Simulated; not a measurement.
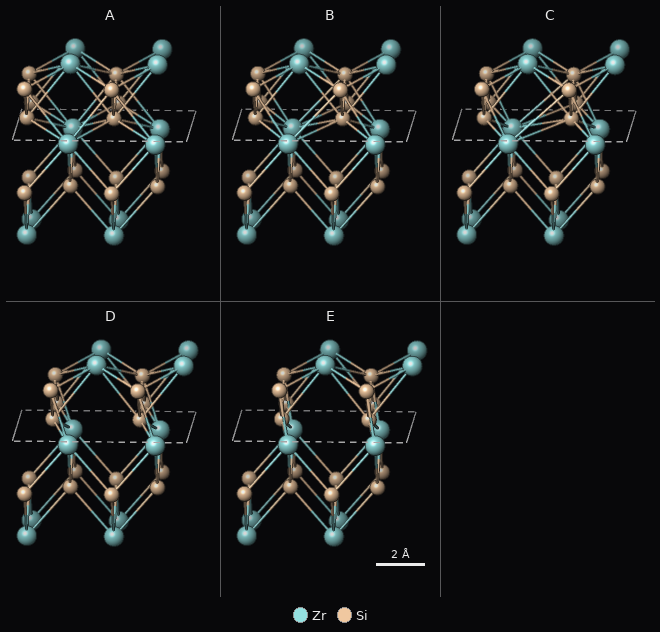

Frames of a one-coordinate scan of solid ZrSi$_{2}$ (Cmcm). A ball-and-stick model of the layers on both sides of the dashed plane, seen from the side, nearly along that plane.

Method: DFT PBE, scalar-relativistic, plane waves, PAW. Settings: plane-wave cutoff 420 eV; k-point mesh 13 × 13 × 4; occupations gaussian; smearing width 0.15 eV; no spin polarisation. Energies (free energies at the smearing named) are counted from the relaxed crystal.

> What is being scanned?

The crystal above a cut along the (0 −1 0) plane of the conventional cell (between a plane of Zr below and one of Si above, 0.77 Å apart) is slid rigidly by fractions of an in-plane lattice vector 3.71 Å long (a generalised stacking fault). In the frames the slip is 0.00 (A), 0.10 (B), 0.20 (C), 0.30 (D), 0.40 (E). One cut stands in each cell, which starts 14.8 Å high; nothing is relaxed, and the dashed outline marks the cut. Their energies are 0 mJ/m², 748 mJ/m², 3005 mJ/m², 6275 mJ/m², 9304 mJ/m².

Cost: 5 of the runs behind this (PBE single point; inputs of 12 atoms) took 80 s to 1.9 min of wall time each (median 1.7 min), on 2 threads of Intel Xeon at 2.7 GHz. The hosts were shared with other jobs. The program was a development build.
